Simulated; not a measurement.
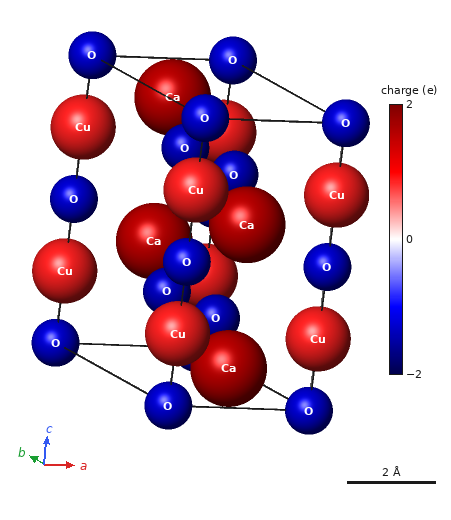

Figure: spheres-only view slightly off an axis. The box is the cell (the run's own, in a reduced setting); atoms on or close to its faces, edges and corners are drawn wherever they repeat. The atoms of this Ca$_{2}$CuO$_{3}$ cell are coloured by their Bader charge.

Theory: DFT, PAW plane waves, PBE. Numerical settings: wavefunction cutoff 420 eV, k-points about 0.36 Å⁻¹ apart, Fermi-Dirac smearing of 0.013 eV, collinear spins. The state is antiferromagnetic.

What charges do the elements carry?

Answer. Most positive: Ca; most negative: O. Charges: about Ca +1.5 e; Cu +0.9 e; O -1.3 to -1.2 e.

Provenance: a structure as deposited in the Crystallography Open Database, scaled to 100.5 % of the listed volume; not relaxed. The program was used for an electronic-structure calculation on it.

Timing: the run behind this (12 atoms in its input) needed 2.6 min of wall time on 2 threads (processor not recorded). The program was a development build.
